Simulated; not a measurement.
A periodic structure is given below.

```cif
data_structure
_symmetry_space_group_name_H-M 'P 1'
_symmetry_Int_Tables_number 1
_cell_length_a 3.3638
_cell_length_b 3.3945
_cell_length_c 3.4188
_cell_angle_alpha 90.515
_cell_angle_beta 89.644
_cell_angle_gamma 88.888
_cell_volume 39.03
loop_
_atom_site_label
_atom_site_type_symbol
_atom_site_fract_x
_atom_site_fract_y
_atom_site_fract_z
_atom_site_occupancy
Ti1 Ti 0.00000 0.00000 0.00000 1
Ti2 Ti 0.50000 0.50000 0.50000 1
```

What does this file describe?

The element is titanium. Strictly the space group is P-1 (No. 2, within 0.01 Å). It is a distorted form of a body-centred cubic structure, space group Im-3m (No. 229) within 0.25 Å: body-centred cubic (W type). The cell holds two atoms. The Ti atoms are each bonded to eight Ti in a cubic arrangement at 2.90 to 2.96 Å. Some metal-metal contacts may not be counted. The bonds build a three-dimensional framework.

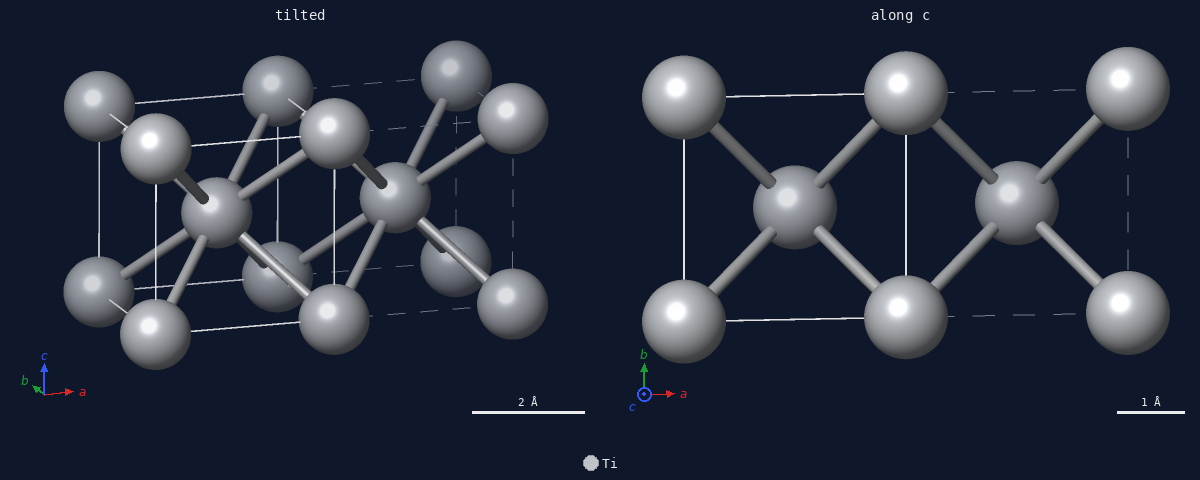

The image is a ball-and-stick drawing of a crystal, viewed slightly off an axis and along the c axis. One drawn cell (a repeat of the simulation cell) is drawn solid; the view covers 2×1×1 cells. Colours: titanium light grey.

The model was built from a measured structure from the Crystallography Open Database. The cell was then strained or its atoms displaced on purpose. It was run through an electronic-structure code as a DFT input.

At this level of theory the cell isn't at rest (stretched, at -11 GPa), so its distances can differ from those at equilibrium, the more so the softer the solid.

Timing: the PBE single point behind this took 28 s (wall time) on one thread (processor not recorded). The program was a development build.
